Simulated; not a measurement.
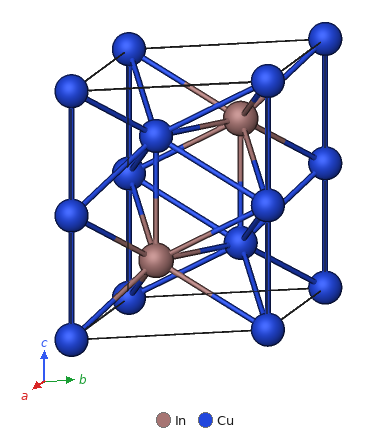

This ball-and-stick model is shown slightly off an axis. The box is the conventional unit cell; atoms on or close to its faces, edges and corners are drawn wherever they repeat.

Lattice: a = 4.38 Å, b = 4.38 Å, c = 5.52 Å, α = 90.00°, β = 90.00°, γ = 120.00°.

Question: Find the formula by counting the atoms in the cell.

Answer: InCu2. The cell holds 2 In, 4 Cu, counting shared atoms by their share.

Question: Give the space group.

Answer: P6_3/mmc (No. 194), with In on 2d, Cu on 2c and Cu on 2a.

Question: Which known structure type is this?

Answer: Ni₂In type.

Question: Is the bonded network molecular, chain-like, layered or three-dimensional?

Answer: The bonds build a three-dimensional framework.

The structure comes from a structure based on an entry of the Crystallography Open Database. It was relaxed with DFT r2SCAN, scalar-relativistic, plane waves, PAW under a constraint or pressure on the cell, so some stress remains.

Timing: the r2SCAN cell relaxation behind this (6 atoms in its input) took 5 min (wall time) on one thread of virtual AMD Turin (Zen 5), with a peak memory of 1.3 GiB. The host was shared with other jobs. The program was a development build.
